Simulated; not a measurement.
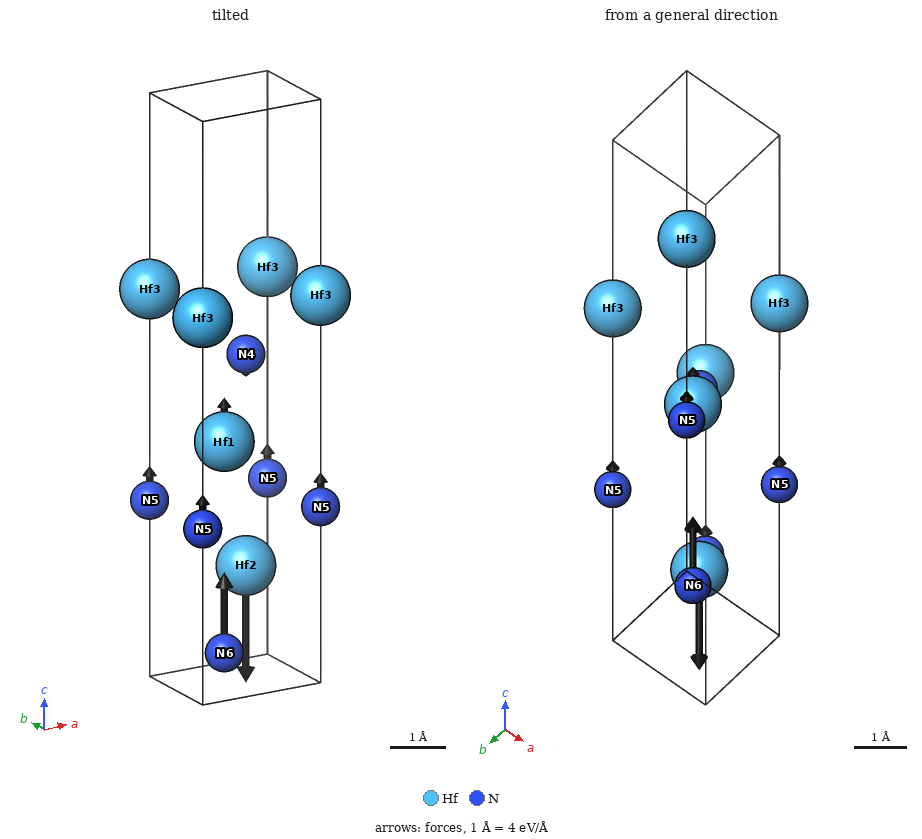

The crystal in a spheres-only representation, seen slightly off an axis and from a general direction. One simulation cell is outlined, and atoms on its boundary appear in each equivalent place. The arrows are the computed forces on the atoms.

System: HfN. Level of theory and settings: unnamed code, DFT PBE, scalar-relativistic, plane waves, PAW, plane-wave cutoff 420 eV, k-points on a 21×21×8 grid, Gaussian smearing of 0.15 eV, no spin polarisation.

Could this be the end point of a relaxation?

No. The atoms still feel forces of up to about 6.7 eV/Å, far above a usual threshold of 0.01 to 0.03 eV/Å.

Find the atom with the largest force.

Hf2, about 6.7 eV/Å.

The structure comes from a structure as deposited in the Crystallography Open Database. The crystal was then opened or pressed together across a cut. It went into a calculation with the program.

Time and hardware: the PBE single point behind this (6 atoms in its input) needed 95 s on 2 threads of Intel Xeon Platinum 8488C (Sapphire Rapids), with a peak memory of 1.4 GiB. The host was shared, so the time is rough. The program was a development build.
